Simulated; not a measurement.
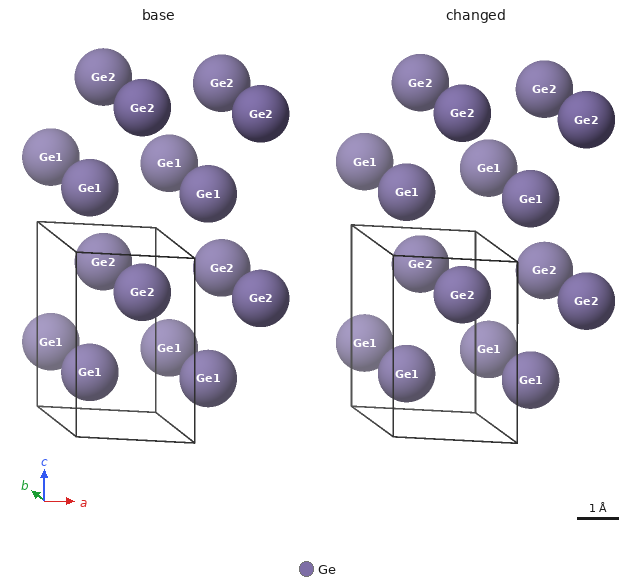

Left: a symmetric starting cell of Ge. Right: the same structure after one change, at the same scale. A spheres-only model of the cell of the calculation, reduced to other axes, repeated 2 × 2 × 2 with one cell outlined, seen slightly off an axis. Lengths and directions refer to the drawn axes.

All numbers below come from DFT PBE, scalar-relativistic, plane waves, PAW. Settings: plane-wave cutoff 420 eV; k-point mesh 16 × 16 × 10; occupations gaussian; smearing width 0.1 eV; no spin polarisation.

Question: What was changed?

Answer: The cell is strained by +4.8 % along a, −0.6 % along [1 2 0], −1.8 % along c (volume +2.3 %) and atoms are displaced by 0.03 Å relative to the cell: Ge1 0.03 Å along [−1 −2 0]. No relaxation follows. The starting cell wasn't computed here and needn't be at equilibrium, so the pressure needn't be due to the change alone.

Question: And its effect?

Answer: The pressure is 2.6 GPa (not all of it need come from the change, since the unchanged cell can be under pressure at this level too). The principal stresses (compression positive) are 4.7 GPa along c, 1.9 GPa along [1 2 0], 1.3 GPa along a. The largest forces, 0.018 eV/Å, act on Ge1 and Ge2. Among the bonded contacts that change: Ge–Ge 2.976 → 3.119 Å, Ge–Ge 2.991 → 3.013 Å, Ge–Ge 2.926 → 2.910 to 2.924 Å. The space group stays Cmcm (No. 63).

Run time: the PBE single point behind this (2 atoms in its input) needed 18 s on one thread (processor not recorded). The command was `dft run input.yaml --threads 1 --pin off --max-ram 1331MiB --backend cpu --events-out ev --progress --plain --runs-dir out`. The program was a development build.
